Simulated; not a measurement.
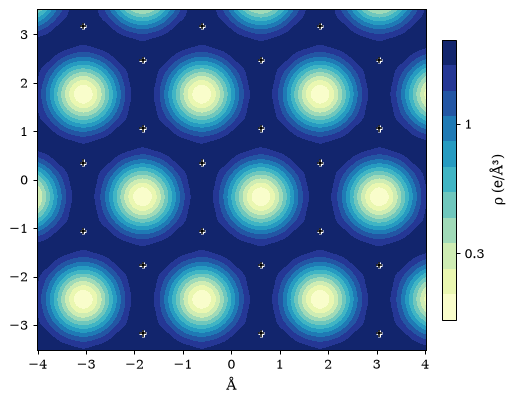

The valence electron density on a plane through atoms (crosses mark nuclei in the plane).

Computed with an electronic-structure code, DFT LDA, scalar-relativistic, plane waves, PAW.

Candidates:
A. AlGaN2, a = 3.12 Å, b = 3.12 Å, c = 5.05 Å, α = 90.00°, β = 90.00°, γ = 120.00°. Space group P3m1; a structure from a database of computed crystals, not necessarily the ambient phase.
B. C, a = 2.44 Å, b = 2.44 Å, c = 20.73 Å, α = 90.00°, β = 90.00°, γ = 120.00°. Space group R-3m; a structure from a database of computed crystals, not necessarily the ambient phase.

Which system is this?

Candidate B: C on the (001) plane of the conventional cell, which holds C. C–C (1.41 Å): ρ at the midpoint is about 2.1 e/Å³.

Time and hardware: of two timed runs behind this, the shorter needed 21 s of wall time and the longer 27 s, on one thread of Arm Neoverse V1 or Intel Xeon 6975P-C (Granite Rapids). Shared hosts; development build.
